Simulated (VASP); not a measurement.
System: Cs2SnI6, space group Fm-3m (No. 225), 9 atoms in the primitive cell.

Space group Fm-3m (No. 225). a = 11.628 Å, b = 11.628 Å, c = 11.628 Å, α = 90.00°, β = 90.00°, γ = 90.00°
| atom | site | symmetry | x | y | z |
| --- | --- | --- | --- | --- | --- |
| Cs | 8c | -43m | 0.2500 | 0.2500 | 0.7500 |
| I | 24e | 4m.m | 0.0000 | 0.0000 | 0.7546 |
| Sn | 4a | m-3m | 0.0000 | 0.0000 | 0.0000 |

Method: PBE, VASP PAW PBE potentials, release 64 (Cs_sv, I, Sn_d), no spin polarisation, no spin-orbit coupling, 4×4×4 k mesh, 520 eV cutoff, Gaussian smearing of 0.02 eV (VASP).

What does the calculation give for the electronic structure? The path is Γ–X–W–K–Γ–L–U–W–L–K|U–X.

The bands leave a gap. The gap along this path is 0.16 eV and direct: both edges lie at Γ. At X the top valence band lies only 0.03 eV lower. Three bands meet at the valence-band top at Γ: it is triply degenerate (spin aside). The top valence band spans 0.4 eV and the lowest conduction band 1.3 eV. The direct gaps are 1.64 eV at K, 1.43 eV at L and 1.88 eV at W.

Spin-orbit coupling is left out, which matters for I and Sn and can close so small a gap. LDA, GGA and most meta-GGA functionals understate gaps.

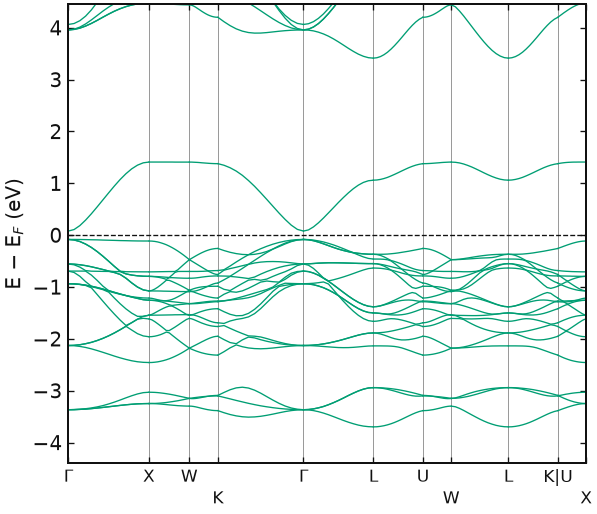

Band structure. Energies are counted from the Fermi level.

The PBE band structure behind this (9 atoms in its input) took 21 min of wall time on 2 MPI ranks of Intel Xeon Platinum 8259CL (Skylake/Cascade Lake). Launch command: `mpirun -np 2 vasp_std > vasp.out`. The host was shared with other jobs.
